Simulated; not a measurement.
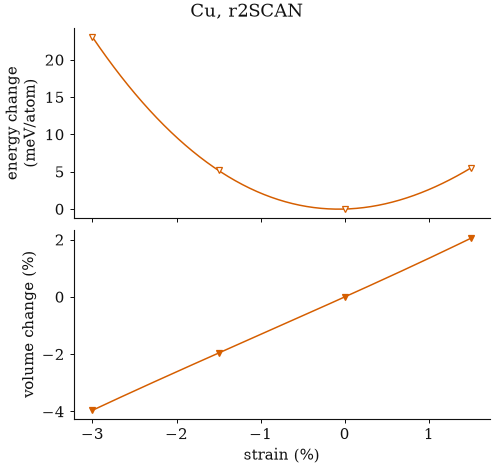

The figure shows the energy change and volume change against strain for Cu, space group P6_3/mmc (No. 194).

Cell as given: a = 2.529 Å, b = 2.529 Å, c = 8.264 Å, α = 90.00°, β = 90.00°, γ = 120.00°; 4 atoms.

Method: energy, stress and cell of a relaxed crystal along a series of strains, atoms and what the cell freedom names relaxed within the symmetry; plane waves with PAW datasets, Γ-centred k mesh; energies extrapolated to zero smearing. Level: r2SCAN, no spin polarisation.

- wave cutoff: 500 eV
- k mesh: 24×24×6
- occupations: Gaussian
- smearing width: 0.1 eV
- strain kind: biaxial in the ab plane
- cell freedom: length and tilt of c free

**Does the undistorted structure sit at the bottom of the curve?**

Yes: the energy rises on both sides of the starting structure, which is therefore a minimum along this path.

**What does the volume change do across the range?**

It rises from −3.96 % at strain −3.0 % to 2.05 % at 1.5 %.

Caveats: given cell holds a small stress on this mesh.

The computed values:

| strain (%) | energy change (meV/atom) | volume change (%) |
| --- | --- | --- |
| −3.0 | 23.05 | −3.96 |
| −1.5 | 5.17 | −1.96 |
| 0.0 | 0.00 | 0.00 |
| 1.5 | 5.51 | 2.05 |

Wall time of the runs with 4 atoms in the input: r2SCAN single point, 94 s; r2SCAN cell relaxation (3 runs), 5.8 to 6.4 min each. They ran on one thread of AMD EPYC (Zen 3). Each time covers all that its run computed. The hosts were shared with other jobs. The program was a development build.
